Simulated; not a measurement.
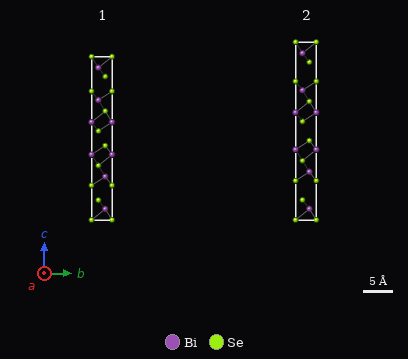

Two geometries of solid Bi₂Se₃ (set up in R-3m), drawn at one scale. One is the start of a relaxation, the other its converged end. The picture is a ball-and-stick view of the conventional cell (3 times the calculation's cell), seen along the a axis. Lengths and directions refer to the drawn axes.

Method: Kohn-Sham DFT of a periodic cell, PBE, built-in PAW. Set-up: plane-wave cutoff 420 eV; k-point mesh 8 × 8 × 8; occupations fermi-dirac; smearing width 0.05 eV; no spin polarisation; cell and atoms relaxed; force threshold 0.01 eV/Å; at most 40 steps.

Q: Which one is relaxed?

A: Structure 2 is the relaxed one. The run lets cell and atoms move. After 7 accepted moves (8 points after the start) the energy has fallen by 16.0 meV per atom. The largest force component goes from 0.16 to 0.00056 eV/Å. The pressure goes from 2.55 to 0.00 GPa. At 1 point the geometry stayed and the basis and grid were re-selected for the new cell (energy shift of 0.4 meV per atom at most each time). The largest moves relative to the cell, 0.28 Å, are those of Se atoms. Largest moves by element: Se 0.28 Å, Bi 0.15 Å. The volume changes by +11.4 %, with a = b 4.143 → 4.191 Å (+1.1 %), c 28.636 → 31.190 Å (+8.9 %). Near-neighbour distances that change, for instance: Bi–Se 3.075 → 3.107 Å, Bi–Se 2.851 → 2.880 Å. The space group stays R-3m (No. 166).

Limits of the set-up: without a dispersion correction the spacing of layers or molecules that only dispersion holds together is unreliable.

Time and hardware: the PBE cell relaxation behind this (5 atoms in its input) took 1.9 min (wall time) on 2 threads of Arm Neoverse V2, with a peak memory of 0.66 GiB. Command: `dft run input.yaml --threads 2 --pin off --max-ram 5632MiB --backend cpu --events-out ev --progress --plain --runs-dir out`. The host was shared with other jobs. The program was a development build.
